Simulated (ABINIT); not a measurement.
**Run report: GdO, phonon calculation (part 1 of 4)**

The run: phonon calculation of GdO (F-43m, 2 atoms in the cell). Method and program: Kohn-Sham DFT of a periodic cell, PBE with D3(BJ), DFT+U, JTH PAW PBE v2.0, spin-polarised (ABINIT 10.8.3).

The structure derives from an entry of the Crystallography Open Database.

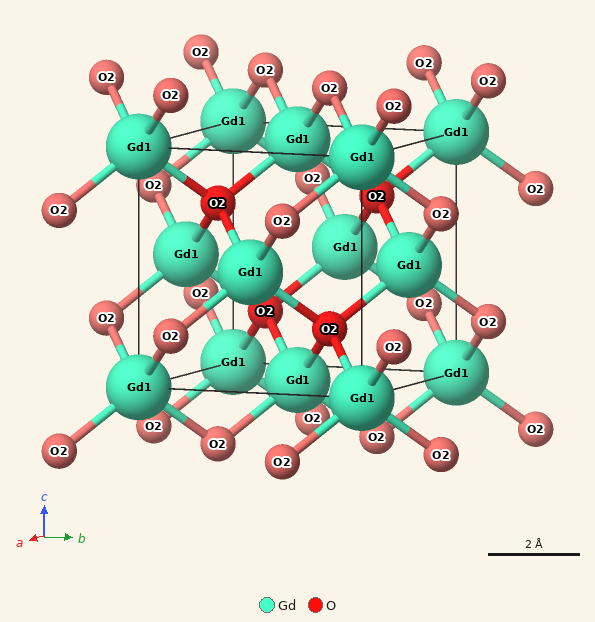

**Figure 1.** The input geometry (ball-and-stick view of the cell 4 times as large as that of the calculation, set on its symmetry axes, seen slightly off an axis; neighbours outside the cell are drawn fainter; atoms are numbered from 1 in the order of the input). An atom can appear more than once, as a periodic image. Near neighbours in the periodic cell (some may lie outside the picture): Gd has 4 O at 2.33 Å; O has 4 Gd at 2.33 Å.

Key numbers

| quantity | value |
| --- | --- |
| outcome | converged |
| space group (tolerance 0.01 Å) | F-43m (216) |
| electrons treated | 24 |
| free energy | −3502.0936 eV |
| Fermi energy | 3.761 eV |
| net moment of the cell | 6.00 μB |
| pressure | 1.10 GPa |
| largest force (length of the vector) | under 0.001 eV/Å |
| hardware | 1 thread of AMD EPYC (Zen 3), 128 GiB of memory available, shared host |
| wall time | 16 min |
| peak memory | 0.76 GiB |

Notes

Settings noted for this run: dg_ha set to 24.7. The settings depart from the standard set-up of this series, which can bear on the numbers. Points of doubt noted for this run: k mesh coarse for metal response. DFT+U on an f shell has many self-consistent states, and spin–orbit coupling is left out here.

Input
```
# Datasets
ndtset 2

# Pseudopotentials
pp_dirpath "./"
pseudos "Gd.GGA_PBE-JTH.xml, O.GGA_PBE-JTH.xml"

# Structure
acell 3.8005911575 3.8005911575 3.8005911575 Angstrom
rprim
     0.0000000000     0.7071067812     0.7071067812
     0.7071067812     0.0000000000     0.7071067812
     0.7071067812     0.7071067812     0.0000000000
ntypat 2
znucl 64 8
natom 2
typat 1 2
chkprim 0
chksymtnons 0
tolsym 1.0e-6
xred
            0.0            0.0            0.0
            3/4            3/4            3/4

# Plane-wave basis
ecut 23.0
pawecutdg 24.7
pawxcdev 0
ecutsm 0.5

# k points
ngkpt 4 4 4
nshiftk 4
shiftk
     0.5000000000     0.5000000000     0.5000000000
     0.5000000000     0.0000000000     0.0000000000
     0.0000000000     0.5000000000     0.0000000000
     0.0000000000     0.0000000000     0.5000000000

# Exchange and correlation
ixc 11
vdw_xc 7

# Bands and occupations
nband 25
occopt 3
tsmear 0.00183747

# Spin
nsppol 2
spinat
     0.0000000000     0.0000000000     7.0000000000
     0.0000000000     0.0000000000     0.0000000000

# DFT+U
usepawu 1
lpawu 3 -1
upawu 8.0 0.0 eV
jpawu 0.5 0.0 eV
dmatpuopt 3

# SCF cycle
nstep 80

# Output
prteig 0
prtebands 0
prtwf 0
prtden 0
prtpot 0

# Dataset 1: ground state
kptopt1 1
tolvrs1 1.0e-11
prtwf1 1
tolwfr1 1.0e-14
nbdbuf1 4
nline1 6

# Dataset 2: response at q = 0 to atomic displacements
rfphon2 1
rfatpol2 1 2
rfdir2 1 1 1
getwfk2 1
kptopt2 2
nqpt2 1
qpt2 0.0 0.0 0.0
tolvrs2 1.0e-5
```

File mrgddb.in
```
merged_DDB
GdO
2
runo_DS1_DDB
runo_DS2_DDB
```

File anaddb.abi
```
ddb_filepath "merged_DDB"
output_file "anaddb.abo"
outdata_prefix "ana"
asr 2
chneut 0
dipdip 0
dieflag 0
enunit 0
eivec 1
nph1l 1
qph1l 0.0 0.0 0.0 1.0
```

Launch command:
```bash
abinit run.abi > log 2>&1
mrgddb < mrgddb.in > mrgddb.log 2>&1
anaddb anaddb.abi > anaddb.log 2>&1
```

The program's output
```
.Version 10.8.3 of ABINIT
 DATASET    1 : space group F-4 3 m (#216); Bravais cF (face-center cubic)
================================================================================
 Values of the parameters that define the memory need for DATASET  1.
     intxc =       0    ionmov =       0      iscf =      17    lmnmax =      32
     lnmax =       8     mgfft =      32  mpssoang =       4    mqgrid =    3001
     natom =       2  nloc_mem =       2    nspden =       2   nspinor =       1
    nsppol =       2      nsym =      24    n1xccc =       1    ntypat =       2
    occopt =       3   xclevel =       2
       mpw =        1392          nfft =       32768          nkpt =          10
 PAW method is used; the additional fine FFT grid is defined by:
   mgfftf=        36    nfftf =     46656
================================================================================
================================================================================

 DATASET    2 : space group F-4 3 m (#216); Bravais cF (face-center cubic)
================================================================================
 Values of the parameters that define the memory need for DATASET  2 (RF).
     intxc =       0      iscf =       7    lmnmax =      32     lnmax =       8
     mgfft =      32  mpssoang =       4    mqgrid =    3001     natom =       2
  nloc_mem =       2    nspden =       2   nspinor =       1    nsppol =       2
      nsym =      24    n1xccc =       1    ntypat =       2    occopt =       3
   xclevel =       2
      nfft =       32768          nkpt =         128
================================================================================
================================================================================

--------------------------------------------------------------------------------
------------- Echo of variables that govern the present computation ------------
--------------------------------------------------------------------------------
 -outvars: echo values of preprocessed input variables --------
            acell      7.1820764042E+00  7.1820764042E+00  7.1820764042E+00 Bohr
              amu      1.57250000E+02  1.59994000E+01
          chkprim           0
      chksymtnons           0
        dmatpuopt           3
             ecut      2.30000000E+01 Hartree
           ecutsm      5.00000000E-01 Hartree
           getwfk1          0
           getwfk2          1
             iscf1         17
             iscf2          7
              ixc          11
           jdtset        1    2
            jpawu      1.83746611E-02  0.00000000E+00 Hartree
                       outvar_i_n : Printing only first  50 k-points.
           kptopt1          1
           kptopt2          2
         kptrlatt        4   -4    4     -4    4    4     -4   -4    4
          kptrlen      4.06279594E+01
            lpawu           3      -1
            natom           2
            nband1         25
            nband2         25
           nbdbuf1          4
           nbdbuf2          2
           ndtset           2
            ngfft          32      32      32
          ngfftdg          36      36      36
             nkpt1         10
             nkpt2        128
            nline1          6
            nline2          4
             nqpt1          0
             nqpt2          1
           nspden           2
           nsppol           2
            nstep          80
             nsym          24
           ntypat           2
                       prtocc : prtvol=0, do not print more k-points.
                       1.000000  1.000000  1.000000  1.000000  1.000000  1.000000
                       1.000000  1.000000  1.000000  1.000000  1.000000  1.000000
                       0.000000  0.000000  0.000000  0.000000  0.000000  0.000000
                       0.000000  0.000000  0.000000  0.000000  0.000000  0.000000
                       0.000000
                       1.000000  1.000000  1.000000  1.000000  1.000000  1.000000
                       1.000000  1.000000  1.000000  1.000000  1.000000  1.000000
                       0.000000  0.000000  0.000000  0.000000  0.000000  0.000000
                       0.000000  0.000000  0.000000  0.000000  0.000000  0.000000
                       0.000000
                       1.000000  1.000000  1.000000  1.000000  1.000000  1.000000
                       1.000000  1.000000  1.000000  1.000000  1.000000  1.000000
                       0.000000  0.000000  0.000000  0.000000  0.000000  0.000000
                       0.000000  0.000000  0.000000  0.000000  0.000000  0.000000
                       0.000000
                       1.000000  1.000000  1.000000  1.000000  1.000000  1.000000
                       1.000000  1.000000  1.000000  1.000000  1.000000  1.000000
                       0.000000  0.000000  0.000000  0.000000  0.000000  0.000000
                       0.000000  0.000000  0.000000  0.000000  0.000000  0.000000
                       0.000000
                       1.000000  1.000000  1.000000  1.000000  1.000000  1.000000
                       1.000000  1.000000  1.000000  1.000000  1.000000  1.000000
                       0.000000  0.000000  0.000000  0.000000  0.000000  0.000000
                       0.000000  0.000000  0.000000  0.000000  0.000000  0.000000
                       0.000000
                       1.000000  1.000000  1.000000  1.000000  1.000000  1.000000
                       1.000000  1.000000  1.000000  1.000000  1.000000  1.000000
                       0.000000  0.000000  0.000000  0.000000  0.000000  0.000000
                       0.000000  0.000000  0.000000  0.000000  0.000000  0.000000
                       0.000000
                       1.000000  1.000000  1.000000  1.000000  1.000000  1.000000
                       1.000000  1.000000  1.000000  1.000000  1.000000  1.000000
                       0.000000  0.000000  0.000000  0.000000  0.000000  0.000000
                       0.000000  0.000000  0.000000  0.000000  0.000000  0.000000
                       0.000000
                       1.000000  1.000000  1.000000  1.000000  1.000000  1.000000
                       1.000000  1.000000  1.000000  1.000000  1.000000  1.000000
                       0.000000  0.000000  0.000000  0.000000  0.000000  0.000000
                       0.000000  0.000000  0.000000  0.000000  0.000000  0.000000
                       0.000000
                       1.000000  1.000000  1.000000  1.000000  1.000000  1.000000
                       1.000000  1.000000  1.000000  1.000000  1.000000  1.000000
                       0.000000  0.000000  0.000000  0.000000  0.000000  0.000000
                       0.000000  0.000000  0.000000  0.000000  0.000000  0.000000
                       0.000000
                       1.000000  1.000000  1.000000  1.000000  1.000000  1.000000
                       1.000000  1.000000  1.000000  1.000000  1.000000  1.000000
                       0.000000  0.000000  0.000000  0.000000  0.000000  0.000000
                       0.000000  0.000000  0.000000  0.000000  0.000000  0.000000
                       0.000000
                       1.000000  1.000000  1.000000  1.000000  1.000000  1.000000
                       1.000000  1.000000  1.000000  1.000000  1.000000  1.000000
                       0.000000  0.000000  0.000000  0.000000  0.000000  0.000000
                       0.000000  0.000000  0.000000  0.000000  0.000000  0.000000
                       0.000000
                       1.000000  1.000000  1.000000  1.000000  1.000000  1.000000
                       1.000000  1.000000  1.000000  1.000000  1.000000  1.000000
                       0.000000  0.000000  0.000000  0.000000  0.000000  0.000000
                       0.000000  0.000000  0.000000  0.000000  0.000000  0.000000
                       0.000000
                       1.000000  1.000000  1.000000  1.000000  1.000000  1.000000
                       1.000000  1.000000  1.000000  1.000000  1.000000  1.000000
                       0.000000  0.000000  0.000000  0.000000  0.000000  0.000000
                       0.000000  0.000000  0.000000  0.000000  0.000000  0.000000
                       0.000000
                       1.000000  1.000000  1.000000  1.000000  1.000000  1.000000
                       1.000000  1.000000  1.000000  1.000000  1.000000  1.000000
                       0.000000  0.000000  0.000000  0.000000  0.000000  0.000000
                       0.000000  0.000000  0.000000  0.000000  0.000000  0.000000
                       0.000000
                       1.000000  1.000000  1.000000  1.000000  1.000000  1.000000
                       1.000000  1.000000  1.000000  1.000000  1.000000  1.000000
                       0.000000  0.000000  0.000000  0.000000  0.000000  0.000000
                       0.000000  0.000000  0.000000  0.000000  0.000000  0.000000
                       0.000000
                       1.000000  1.000000  1.000000  1.000000  1.000000  1.000000
                       1.000000  1.000000  1.000000  1.000000  1.000000  1.000000
                       0.000000  0.000000  0.000000  0.000000  0.000000  0.000000
                       0.000000  0.000000  0.000000  0.000000  0.000000  0.000000
                       0.000000
                       1.000000  1.000000  1.000000  1.000000  1.000000  1.000000
                       1.000000  1.000000  1.000000  1.000000  1.000000  1.000000
                       0.000000  0.000000  0.000000  0.000000  0.000000  0.000000
                       0.000000  0.000000  0.000000  0.000000  0.000000  0.000000
                       0.000000
                       1.000000  1.000000  1.000000  1.000000  1.000000  1.000000
                       1.000000  1.000000  1.000000  1.000000  1.000000  1.000000
                       0.000000  0.000000  0.000000  0.000000  0.000000  0.000000
                       0.000000  0.000000  0.000000  0.000000  0.000000  0.000000
                       0.000000
                       1.000000  1.000000  1.000000  1.000000  1.000000  1.000000
                       1.000000  1.000000  1.000000  1.000000  1.000000  1.000000
                       0.000000  0.000000  0.000000  0.000000  0.000000  0.000000
                       0.000000  0.000000  0.000000  0.000000  0.000000  0.000000
                       0.000000
                       1.000000  1.000000  1.000000  1.000000  1.000000  1.000000
                       1.000000  1.000000  1.000000  1.000000  1.000000  1.000000
                       0.000000  0.000000  0.000000  0.000000  0.000000  0.000000
                       0.000000  0.000000  0.000000  0.000000  0.000000  0.000000
                       0.000000
                       1.000000  1.000000  1.000000  1.000000  1.000000  1.000000
                       1.000000  1.000000  1.000000  1.000000  1.000000  1.000000
                       0.000000  0.000000  0.000000  0.000000  0.000000  0.000000
                       0.000000  0.000000  0.000000  0.000000  0.000000  0.000000
                       0.000000
                       1.000000  1.000000  1.000000  1.000000  1.000000  1.000000
                       1.000000  1.000000  1.000000  1.000000  1.000000  1.000000
                       0.000000  0.000000  0.000000  0.000000  0.000000  0.000000
                       0.000000  0.000000  0.000000  0.000000  0.000000  0.000000
                       0.000000
                       1.000000  1.000000  1.000000  1.000000  1.000000  1.000000
                       1.000000  1.000000  1.000000  1.000000  1.000000  1.000000
                       0.000000  0.000000  0.000000  0.000000  0.000000  0.000000
                       0.000000  0.000000  0.000000  0.000000  0.000000  0.000000
                       0.000000
                       1.000000  1.000000  1.000000  1.000000  1.000000  1.000000
                       1.000000  1.000000  1.000000  1.000000  1.000000  1.000000
                       0.000000  0.000000  0.000000  0.000000  0.000000  0.000000
                       0.000000  0.000000  0.000000  0.000000  0.000000  0.000000
                       0.000000
                       1.000000  1.000000  1.000000  1.000000  1.000000  1.000000
                       1.000000  1.000000  1.000000  1.000000  1.000000  1.000000
                       0.000000  0.000000  0.000000  0.000000  0.000000  0.000000
                       0.000000  0.000000  0.000000  0.000000  0.000000  0.000000
                       0.000000
                       1.000000  1.000000  1.000000  1.000000  1.000000  1.000000
                       1.000000  1.000000  1.000000  1.000000  1.000000  1.000000
                       0.000000  0.000000  0.000000  0.000000  0.000000  0.000000
                       0.000000  0.000000  0.000000  0.000000  0.000000  0.000000
                       0.000000
                       1.000000  1.000000  1.000000  1.000000  1.000000  1.000000
                       1.000000  1.000000  1.000000  1.000000  1.000000  1.000000
                       0.000000  0.000000  0.000000  0.000000  0.000000  0.000000
                       0.000000  0.000000  0.000000  0.000000  0.000000  0.000000
                       0.000000
                       1.000000  1.000000  1.000000  1.000000  1.000000  1.000000
                       1.000000  1.000000  1.000000  1.000000  1.000000  1.000000
                       0.000000  0.000000  0.000000  0.000000  0.000000  0.000000
                       0.000000  0.000000  0.000000  0.000000  0.000000  0.000000
                       0.000000
                       1.000000  1.000000  1.000000  1.000000  1.000000  1.000000
                       1.000000  1.000000  1.000000  1.000000  1.000000  1.000000
                       0.000000  0.000000  0.000000  0.000000  0.000000  0.000000
                       0.000000  0.000000  0.000000  0.000000  0.000000  0.000000
                       0.000000
                       1.000000  1.000000  1.000000  1.000000  1.000000  1.000000
                       1.000000  1.000000  1.000000  1.000000  1.000000  1.000000
                       0.000000  0.000000  0.000000  0.000000  0.000000  0.000000
                       0.000000  0.000000  0.000000  0.000000  0.000000  0.000000
                       0.000000
                       1.000000  1.000000  1.000000  1.000000  1.000000  1.000000
                       1.000000  1.000000  1.000000  1.000000  1.000000  1.000000
                       0.000000  0.000000  0.000000  0.000000  0.000000  0.000000
                       0.000000  0.000000  0.000000  0.000000  0.000000  0.000000
                       0.000000
                       1.000000  1.000000  1.000000  1.000000  1.000000  1.000000
                       1.000000  1.000000  1.000000  1.000000  1.000000  1.000000
                       0.000000  0.000000  0.000000  0.000000  0.000000  0.000000
                       0.000000  0.000000  0.000000  0.000000  0.000000  0.000000
                       0.000000
                       1.000000  1.000000  1.000000  1.000000  1.000000  1.000000
                       1.000000  1.000000  1.000000  1.000000  1.000000  1.000000
                       0.000000  0.000000  0.000000  0.000000  0.000000  0.000000
                       0.000000  0.000000  0.000000  0.000000  0.000000  0.000000
                       0.000000
                       1.000000  1.000000  1.000000  1.000000  1.000000  1.000000
                       1.000000  1.000000  1.000000  1.000000  1.000000  1.000000
                       0.000000  0.000000  0.000000  0.000000  0.000000  0.000000
                       0.000000  0.000000  0.000000  0.000000  0.000000  0.000000
                       0.000000
                       1.000000  1.000000  1.000000  1.000000  1.000000  1.000000
                       1.000000  1.000000  1.000000  1.000000  1.000000  1.000000
                       0.000000  0.000000  0.000000  0.000000  0.000000  0.000000
                       0.000000  0.000000  0.000000  0.000000  0.000000  0.000000
                       0.000000
                       1.000000  1.000000  1.000000  1.000000  1.000000  1.000000
                       1.000000  1.000000  1.000000  1.000000  1.000000  1.000000
                       0.000000  0.000000  0.000000  0.000000  0.000000  0.000000
                       0.000000  0.000000  0.000000  0.000000  0.000000  0.000000
                       0.000000
                       1.000000  1.000000  1.000000  1.000000  1.000000  1.000000
                       1.000000  1.000000  1.000000  1.000000  1.000000  1.000000
```
